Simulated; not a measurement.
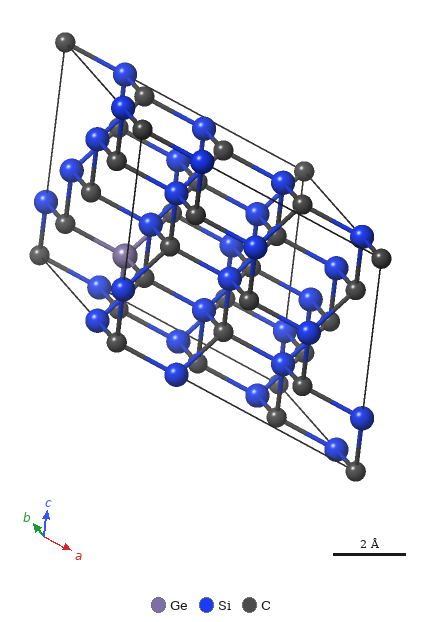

Fig. 1: The starting structure (ball-and-stick view of the cell of the calculation, seen slightly off an axis). Near neighbours in the crystal (not all of them lie inside the picture): Ge has 4 C at 1.90 Å; Si has 4 C at 1.90 Å; C has 1 Ge at 1.90 Å and 3 Si at 1.90 Å; C has 4 Si at 1.90 Å.

Run report: GeSi$_{15}$C$_{16}$, geometry relaxation (part 1 of 2)

GeSi$_{15}$C$_{16}$ (defect cell, 32 atoms in the cell), computed with DFT PBE, scalar-relativistic, plane waves, PAW, no spin polarisation.

The structure derives from a Materials Project entry. It belongs to a series of runs on one base structure; here: Ge on a Si site (d), charge +0, atoms relaxed at the host's cell.

### Log
```
Engine: dft, aarch64-unknown-linux-gnu
Pseudopotentials: kind: paw
Pseudopotential: Ge, paw, valence charge 14, recommended cutoff 420 eV (normal), Ge.paw
Pseudopotential: Si, paw, valence charge 4, recommended cutoff 420 eV (normal), Si.paw
Pseudopotential: C, paw, valence charge 4, recommended cutoff 420 eV (normal), C.paw
Functional definition: PBE
  parameter kappa = 0.804
  parameter beta = 0.06672455060314922
  exchange = pbe_x(kappa = kappa, mu = beta*pi^2/3)
  correlation = pbe_c(beta = beta)
Crystal: 32 atoms, lattice volume = 336.048 Å³
Basis set: ecut = 420 eV, 6603 PW (Γ), exchange–correlation on 108×108×108 points (8 copies of the dense FFT grid, shifted against one another)
Bands: 101, of which v1, the nominal top of the filled ones, is band 69 counted from 1 (68 counted from 0)
Symmetry: 24 space group operations
Space group: I-43m (ITA 217), of the structure as read, at distance tolerance 7.0e-5 Å
k-points: 2 of 8 (time reversal used)
Non-local potential: Ge, projectors of the file, l = 0: 2, l = 1: 2, l = 2: 3, l = 3: 1
Non-local potential: Si, projectors of the file, l = 0: 2, l = 1: 2, l = 2: 2
Non-local potential: C, projectors of the file, l = 0: 2, l = 1: 2, l = 2: 1
PAW form: soft (Blöchl's): semilocal exchange-correlation on the pseudo side does not see the compensation charge
PAW one-centre angular grid: Ge, 590 points (default); XC on 64 Gauss nodes
PAW one-centre angular grid: Si, 110 points (default); XC on 64 Gauss nodes
PAW one-centre angular grid: C, 110 points (default); XC on 64 Gauss nodes
Initial density: superposition of atomic densities (neutral atoms: chi_scale 0, normalization atom), corrected by the library's trained network
Initial wavefunctions: pseudopotential atomic-orbital guess
Functional: x = pbe(κ = 0.804, μ = 0.2195149727645171), c = pbe(β = 0.06672455060314922)
SCF iter   1: F=—  HF=-17852.101681 eV  |F-HF|=—  |Δ(HF+E_count)|=         —  Δρ=2.29e-3  dr2=2.70e-2  ethr=1.77e-3  ⟨swp⟩=6.5  Hψ=910  notcnv=0  defer=4
preconditioner: auto → Resta (q_TF=auto, 2.352 Å⁻¹)  ε∞=4.3  [insulator: Δε(μ)=2.653 eV  Ē_g=13.182 eV  σ=0.010 eV  W_gap=1.00  n_scr=78 (ndim 8)  ℏωp=23.8 eV  f_vac=0.000  D(μ)=0.00/eV (n_scr^D=0)  ε∞_Penn≈4.3]
SCF iter   2: F=—  HF=-17852.096976 eV  |F-HF|=—  |Δ(HF+E_count)|=   4.70e-3  Δρ=9.00e-4  dr2=2.36e-3  ethr=1.96e-5  ⟨swp⟩=2.0  Hψ=388  notcnv=0  defer=48
SCF iter   3: F=—  HF=-17852.097178 eV  |F-HF|=—  |Δ(HF+E_count)|=   2.02e-4  Δρ=3.07e-4  dr2=2.86e-4  ethr=1.71e-6  ⟨swp⟩=2.0  Hψ=308  notcnv=0  defer=48
SCF iter   4: F=—  HF=-17852.097251 eV  |F-HF|=—  |Δ(HF+E_count)|=   7.29e-5  Δρ=1.30e-4  dr2=4.42e-5  ethr=2.08e-7  ⟨swp⟩=2.0  Hψ=292  notcnv=0  defer=48
iter 5 did not close the SCF: its close was put off for the readings that it lacked (scf_convergence_deferred on its scf_iter line)
SCF iter   5: F=-17852.097270 eV  HF=-17852.097269 eV  |F-HF|=1.00e-6  |Δ(HF+E_count)|=   1.86e-5  Δρ=3.06e-5  dr2=2.34e-6  ethr=3.20e-8  ⟨swp⟩=2.0  Hψ=292  notcnv=0  defer=48
SCF iter   6: F=-17852.097271 eV  HF=-17852.097271 eV  |F-HF|=1.34e-8  |Δ(HF+E_count)|=   1.30e-6  Δρ=9.10e-6  dr2=2.23e-7  ethr=1.70e-9  ⟨swp⟩=16.0  Hψ=1621  notcnv=0
SCF 1 converged in 6 iterations: F = -17852.097271 eV  dr2 = 2.23e-7
  greatest PAW one-centre occupation: 0.999 electrons in one spin orbital (limit 2), on the Ge atom at site 0 (counted from 0), in its partial waves of l = 2
relax step   1: F+E_penalty+E_count = -17852.09727055 eV  Δ(F+E_penalty+E_count) = +0.000e0 eV  max|allowed force component| = 9.810e-1 eV/Å  Δτ_max = 0.0000 Å  (6 SCF iters, dr2 threshold 1.56e-5 eV, accepted)
Initial density: handed on by an earlier stage of this run
Initial wavefunctions: those handed on with the density
iter 1 solved again at ethr=5.26e-5 eV; its pass at ethr=3.10e-3 eV (dr2=7.26e-2 eV) is discarded
SCF iter   1: F=—  HF=-17852.315374 eV  |F-HF|=—  |Δ(HF+E_count)|=         —  Δρ=4.24e-3  dr2=7.56e-2  ethr=5.26e-5  ⟨swp⟩=2.0  Hψ=519  notcnv=0  defer=48
preconditioner: auto → Resta (q_TF=auto, 2.352 Å⁻¹)  ε∞=4.3  [insulator: Δε(μ)=2.622 eV  Ē_g=13.175 eV  σ=0.010 eV  W_gap=1.00  n_scr=78 (ndim 8)  ℏωp=23.8 eV  f_vac=0.000  D(μ)=0.00/eV (n_scr^D=0)  ε∞_Penn≈4.3]
SCF iter   2: F=—  HF=-17852.295307 eV  |F-HF|=—  |Δ(HF+E_count)|=   2.01e-2  Δρ=1.94e-3  dr2=1.33e-2  ethr=5.26e-5  ⟨swp⟩=3.0  Hψ=270  notcnv=0  defer=48
SCF iter   3: F=—  HF=-17852.291144 eV  |F-HF|=—  |Δ(HF+E_count)|=   4.16e-3  Δρ=3.35e-4  dr2=2.55e-4  ethr=9.66e-6  ⟨swp⟩=3.0  Hψ=321  notcnv=0  defer=48
SCF iter   4: F=—  HF=-17852.291097 eV  |F-HF|=—  |Δ(HF+E_count)|=   4.78e-5  Δρ=1.18e-4  dr2=4.22e-5  ethr=4.36e-8  ⟨swp⟩=17.0  Hψ=1893  notcnv=0
SCF iter   5: F=-17852.291095 eV  HF=-17852.291098 eV  |F-HF|=3.13e-6  |Δ(HF+E_count)|=   1.83e-6  Δρ=3.94e-5  dr2=5.40e-6  ethr=3.06e-8  ⟨swp⟩=12.5  Hψ=1725  notcnv=0
SCF 2 converged in 5 iterations: F = -17852.291095 eV  dr2 = 5.40e-6
  greatest PAW one-centre occupation: 0.998 electrons in one spin orbital (limit 2), on the Ge atom at site 0 (counted from 0), in its partial waves of l = 2
relax step   2: F+E_penalty+E_count = -17852.29109535 eV  Δ(F+E_penalty+E_count) = -1.938e-1 eV  max|allowed force component| = 4.047e-1 eV/Å  Δτ_max = 0.0415 Å  (5 SCF iters, dr2 threshold 6.01e-5 eV, accepted)
SCF iter   1: F=—  HF=-17852.340653 eV  |F-HF|=—  |Δ(HF+E_count)|=         —  Δρ=2.66e-3  dr2=3.30e-2  ethr=1.85e-4  ⟨swp⟩=3.0  Hψ=390  notcnv=0  defer=48
preconditioner: auto → Resta (q_TF=auto, 2.352 Å⁻¹)  ε∞=4.3  [insulator: Δε(μ)=2.622 eV  Ē_g=13.174 eV  σ=0.010 eV  W_gap=1.00  n_scr=78 (ndim 8)  ℏωp=23.8 eV  f_vac=0.000  D(μ)=0.00/eV (n_scr^D=0)  ε∞_Penn≈4.3]
SCF iter   2: F=—  HF=-17852.332078 eV  |F-HF|=—  |Δ(HF+E_count)|=   8.57e-3  Δρ=1.18e-3  dr2=5.03e-3  ethr=2.39e-5  ⟨swp⟩=2.5  Hψ=256  notcnv=0  defer=48
SCF iter   3: F=—  HF=-17852.330486 eV  |F-HF|=—  |Δ(HF+E_count)|=   1.59e-3  Δρ=1.95e-4  dr2=7.72e-5  ethr=3.64e-6  ⟨swp⟩=2.0  Hψ=308  notcnv=0  defer=48
SCF iter   4: F=—  HF=-17852.330470 eV  |F-HF|=—  |Δ(HF+E_count)|=   1.50e-5  Δρ=6.94e-5  dr2=1.29e-5  ethr=7.42e-9  ⟨swp⟩=18.5  Hψ=1995  notcnv=0
SCF iter   5: F=-17852.330471 eV  HF=-17852.330472 eV  |F-HF|=1.08e-6  |Δ(HF+E_count)|=   1.50e-6  Δρ=2.39e-5  dr2=1.88e-6  ethr=7.42e-9  ⟨swp⟩=11.0  Hψ=1615  notcnv=0
SCF 3 converged in 5 iterations: F = -17852.330471 eV  dr2 = 1.88e-6
relax step   3: F+E_penalty+E_count = -17852.33047092 eV  Δ(F+E_penalty+E_count) = -3.938e-2 eV  max|allowed force component| = 3.109e-2 eV/Å  Δτ_max = 0.0271 Å  (5 SCF iters, dr2 threshold 1.02e-5 eV, accepted)
SCF iter   1: F=—  HF=-17852.331461 eV  |F-HF|=—  |Δ(HF+E_count)|=         —  Δρ=4.05e-4  dr2=6.42e-4  ethr=7.64e-6  ⟨swp⟩=3.0  Hψ=398  notcnv=0  defer=48
preconditioner: auto → Resta (q_TF=auto, 2.352 Å⁻¹)  ε∞=4.3  [insulator: Δε(μ)=2.633 eV  Ē_g=13.181 eV  σ=0.010 eV  W_gap=1.00  n_scr=78 (ndim 8)  ℏωp=23.8 eV  f_vac=0.000  D(μ)=0.00/eV (n_scr^D=0)  ε∞_Penn≈4.3]
SCF iter   2: F=—  HF=-17852.331306 eV  |F-HF|=—  |Δ(HF+E_count)|=   1.55e-4  Δρ=1.89e-4  dr2=1.26e-4  ethr=4.65e-7  ⟨swp⟩=2.5  Hψ=347  notcnv=0  defer=48
SCF iter   3: F=—  HF=-17852.331267 eV  |F-HF|=—  |Δ(HF+E_count)|=   3.84e-5  Δρ=3.85e-5  dr2=3.57e-6  ethr=9.10e-8  ⟨swp⟩=2.0  Hψ=292  notcnv=0  defer=48
SCF iter   4: F=—  HF=-17852.331173 eV  |F-HF|=—  |Δ(HF+E_count)|=   9.43e-5  Δρ=1.31e-5  dr2=3.59e-7  ethr=2.59e-9  ⟨swp⟩=2.0  Hψ=292  notcnv=0  defer=48
SCF iter   5: F=-17852.331173 eV  HF=-17852.331173 eV  |F-HF|=2.70e-8  |Δ(HF+E_count)|=   7.09e-8  Δρ=3.76e-6  dr2=3.94e-8  ethr=7.25e-11  ⟨swp⟩=14.0  Hψ=1456  notcnv=0
SCF 4 converged in 5 iterations: F = -17852.331173 eV  dr2 = 3.94e-8
relax step   4: F+E_penalty+E_count = -17852.33117315 eV  Δ(F+E_penalty+E_count) = -7.022e-4 eV  max|allowed force component| = 6.316e-3 eV/Å  Δτ_max = 0.0021 Å  (5 SCF iters, accepted)
```

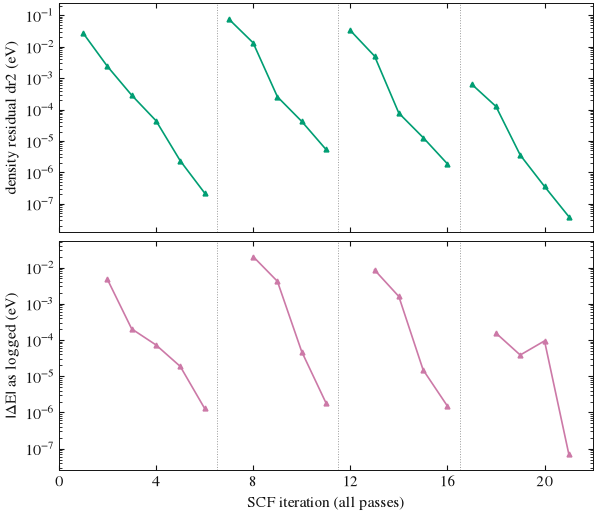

Fig. 2: Convergence of the self-consistent field: density residual dr2 and size of the energy change against the SCF iteration. The dotted lines part the SCF passes of the relaxation: geometry steps, rejected trials and re-solves on a re-selected basis. The passes take 6, 5, 5 and 5 iterations.

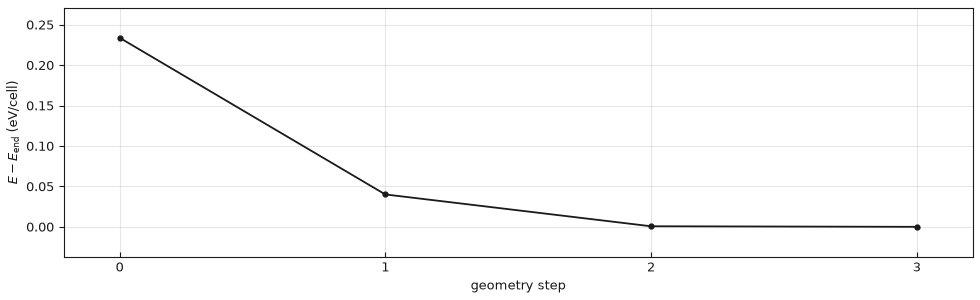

Fig. 3: Progress of the relaxation, step by step (the first geometry is step 0 here and step 1 in the log).

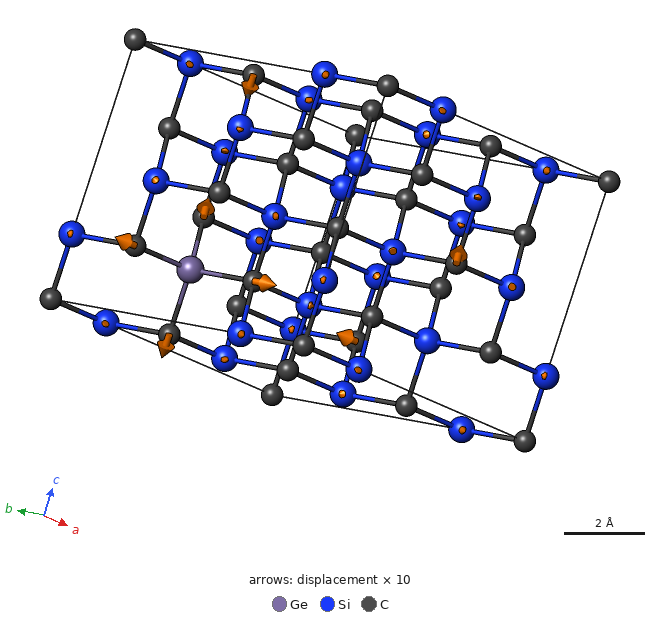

Fig. 4: The starting structure with the displacements as orange arrows, magnified 10 times (ball-and-stick view of the cell of the calculation, seen at an oblique angle). The largest moves, 0.071 Å, are those of C17, C24, C26 and C32. By element the largest moves are C 0.071 Å, Si 0.014 Å. Ge stays in place. The cell doesn't change. Distances before and after: Ge1–C17 1.896 → 1.967 Å, Si10–C26 1.896 → 1.883 Å, Si10–C22 1.896 → 1.891 Å. After 3 geometry steps the energy has fallen by 0.234 eV per cell of the calculation. Largest force component: 0.98 eV/Å at the start, 0.0063 eV/Å at the end. (Atoms are counted from 1 in the order of the input.)

```
SCF converged after 5 iterations
Free energy (F): -17852.331173 eV
Harris-Foulkes:  -17852.331173 eV  (|F-HF|=2.70e-8)
Internal energy: -17852.331173 eV  (E = F + TS)
E sigma→0 (E₀):  -17852.331173 eV
Fermi energy:    10.316751 eV
--- Per-component energies (eV) ---
  E_band       = 323.505208
  E_kinetic    = 2232.450256
  E_local      = -4525.602096  (includes V_loc(G=0)·N_el)
  E_nonlocal   = 1224.837770
  E_hartree    = 1808.396790
  E_xc         = -1704.906875
  E_vxc        = -1763.277009  (∫ρ·V_xc dr)
  E_paw        = -11302.542795  (= ΣΔE_a)
  E_vpaw       = -461.703650  (= ΣTr[D̂ρ^β])
  E_aug_tail   = 0.000616  (compensation charges beyond the density's cutoff)
  E_ewald      = -5584.964839
  E_smearing   = -0.000000  (= −TS)
  E_closure    = -0.000000  (closes the sum)
  Σ components = -17852.331173   (vs F -17852.331173, Δ=0.00e0)
--- Forces (eV/Å), atoms counted from 1 ---
  atom   1  Ge     0.00000000     0.00000000     0.00000000
  atom   2  Si    -0.00323345    -0.00323345    -0.00154110
  atom   3  Si     0.00323345     0.00154110    -0.00323345
  atom   4  Si    -0.00154110    -0.00323345    -0.00323345
  atom   5  Si     0.00323345    -0.00154110     0.00323345
  atom   6  Si     0.00000000    -0.00000000     0.00000000
  atom   7  Si     0.00323345     0.00323345    -0.00154110
  atom   8  Si    -0.00323345     0.00154110     0.00323345
  atom   9  Si     0.00000000     0.00000000     0.00000000
  atom  10  Si    -0.00323345     0.00323345     0.00154110
  atom  11  Si     0.00000000    -0.00000000    -0.00000000
  atom  12  Si     0.00323345    -0.00323345     0.00154110
  atom  13  Si     0.00154110    -0.00323345     0.00323345
  atom  14  Si     0.00154110     0.00323345    -0.00323345
  atom  15  Si    -0.00323345    -0.00154110    -0.00323345
  atom  16  Si    -0.00154110     0.00323345     0.00323345
  atom  17  C     -0.00023932     0.00023932     0.00023932
  atom  18  C     -0.00006012     0.00631564    -0.00006012
  atom  19  C     -0.00006012    -0.00631564     0.00006012
  atom  20  C      0.00631564     0.00006012     0.00006012
  atom  21  C     -0.00631564    -0.00006012     0.00006012
  atom  22  C      0.00006012    -0.00006012    -0.00631564
  atom  23  C     -0.00631564     0.00006012    -0.00006012
  atom  24  C      0.00023932     0.00023932    -0.00023932
  atom  25  C      0.00006012    -0.00631564    -0.00006012
  atom  26  C      0.00023932    -0.00023932     0.00023932
  atom  27  C      0.00631564    -0.00006012    -0.00006012
  atom  28  C     -0.00006012     0.00006012    -0.00631564
  atom  29  C      0.00006012     0.00631564     0.00006012
  atom  30  C      0.00006012     0.00006012     0.00631564
  atom  31  C     -0.00006012    -0.00006012     0.00631564
  atom  32  C     -0.00023932    -0.00023932    -0.00023932
  max |Σ_I F_I| component: 4.99e-18 eV/Å
--- Band table (eV) ---
  k-point 0: bands = ["-14.2281", "-14.2281", "-14.2281", "-14.1647", "-14.1647", "-4.6933", "-4.6354", "-4.6354", "-4.6354", "-1.9991", "-1.9260", "-1.9260", "-1.9260", "-1.9148", "-1.9148", "-1.9148", "-1.9038", "-1.9038", "-1.8669", "-1.8669", "-1.8669", "2.1667", "2.4425", "2.4425", "2.4425", "2.4638", "2.4638", "2.4750", "2.4750", "2.4750", "2.5413", "2.5413", "2.5413", "5.1635", "5.2530", "5.2530", "5.2530", "5.5122", "5.5122", "5.5122", "5.5250", "5.5733", "5.5733", "5.5733", "5.6187", "5.6187", "5.6242", "5.6242", "5.6242", "7.1490", "7.1490", "7.1490", "7.1767", "7.1937", "7.1937", "7.2247", "7.2247", "7.2247", "7.3046", "7.3046", "7.3046", "8.8684", "8.8684", "8.8684", "8.8808", "8.8808", "9.0005", "9.0005", "9.0005", "13.0676", "13.1747", "13.1747", "13.1747", "13.1907", "13.1907", "13.1907", "13.3256", "13.3256", "13.3653", "13.3653", "13.3653", "15.1385", "15.3620", "15.3620", "15.3620", "16.7112", "17.2939", "17.2939", "17.2939", "17.3095", "17.3095", "17.3095", "17.3448", "17.3448", "17.4168", "17.4168", "17.4168", "17.4427", "17.4427", "17.4427", "17.5436"]
  k-point 1: bands = ["-14.2281", "-14.2281", "-14.2281", "-14.1647", "-14.1647", "-5.4341", "-3.9153", "-3.8717", "-3.8681", "-3.8681", "-2.6474", "-2.5912", "-2.5790", "-2.5790", "-2.4076", "-1.4177", "-1.4095", "-1.4032", "-1.4032", "-0.7292", "-0.7292", "1.8154", "2.0013", "2.0115", "2.0115", "2.0325", "2.0378", "2.6146", "2.6657", "2.6907", "2.6907", "3.5749", "4.2794", "4.2854", "4.2854", "4.3214", "4.9933", "5.0054", "5.0691", "5.0691", "5.4686", "5.4785", "5.4951", "5.4951", "6.6203", "6.6424", "6.6424", "6.6671", "6.6678", "6.6760", "6.6760", "6.7010", "6.7010", "6.8081", "7.0534", "7.1132", "7.1132", "7.1400", "8.2236", "8.2236", "8.2361", "8.2626", "8.3301", "8.4083", "8.4180", "8.4471", "8.4471", "8.8454", "8.8454", "11.6330", "12.6024", "12.6024", "14.1893", "14.5048", "14.5458", "14.5458", "14.5600", "14.7838", "14.7965", "14.9036", "14.9036", "15.0023", "15.2251", "15.2251", "15.3696", "15.4937", "15.5315", "15.6168", "16.3223", "16.5398", "16.6269", "16.6269", "16.7229", "16.9455", "17.0069", "17.0069", "17.1009", "17.3165", "17.4103", "17.4103", "17.5474"]
```

Timing: the PBE relaxation behind this (32 atoms in its input) took 20 s of wall time on 4 threads of Arm Neoverse V1, with a peak memory of 0.69 GiB. Launch command: `dft run input.yaml --threads 4 --pin off --max-ram 6144MiB --backend cpu --events-out ev --progress --plain --runs-dir out`. The machine was shared with other jobs. The program was a development build.
